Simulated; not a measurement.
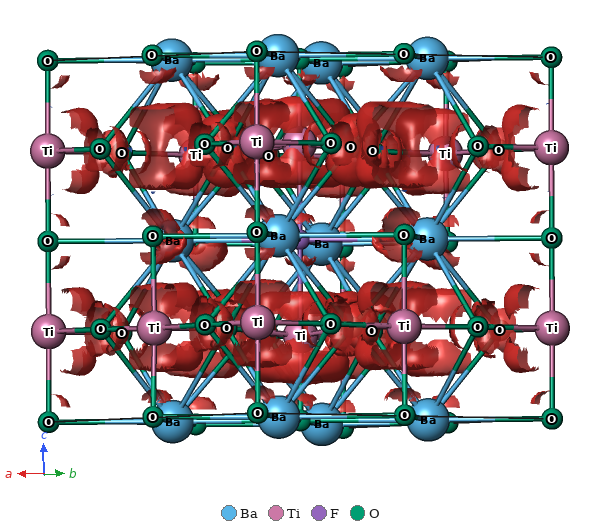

F on an oxygen site in BaTiO3 (40-site supercell, charge +1 at the neutral defect's positions). Change of density from the neutral defect, for each electron removed, positive where density is lost: red surfaces at +0.003 and blue ones at −0.003 1/Å³, in the supercell (defect at the centre) seen at an oblique angle (the regions close to the nuclei are left out). Cores are masked to 1.0 Å (Ba), 1.0 Å (Ti), 0.6 Å (F) and 0.6 Å (O).

Host space group R3m; k mesh 3×3×3, Gaussian smearing of 0.05 eV; spin-polarised; the charge is compensated by a uniform background, with no correction for the cell's size. Periodic copies of the defect are only 8.0 Å apart, so its states may overlap. The defect started at one place with small seeded moments; other sites and spin states weren't tried.

All numbers below come from DFT PBE, scalar-relativistic, plane waves, PAW.

In a PAW calculation such maps are meaningful between the atoms, not at the nuclei.

Where does the charge come from or go?

Answer. The map is the change of the whole density, so it holds the host's screening as well as the carrier: under 10 % of it stands above the even share that like atoms far from the site hold, and about 35 % lies on the 15 atoms within 2.9 Å of the site, out of 40.
- Shares are sums over atomic cells sized by the Bader volumes.
- Neither charge state keeps a moment in this calculation; in the one with an odd electron count both spins share partly filled bands, which isn't shown to be the ground state.
- The neutral cell has no gap at its Fermi level: its highest electrons sit in a partly filled band, so moments needn't be whole; PBE's narrow gaps, its spreading of carriers and the small cell can add to this.

Run times: 2.3 min (charged defect), 5.2 s (perfect supercell) and 2.2 min (neutral defect), on 4 threads of AMD EPYC 9R45 96-Core Processor (Zen 5), with other jobs on the host.
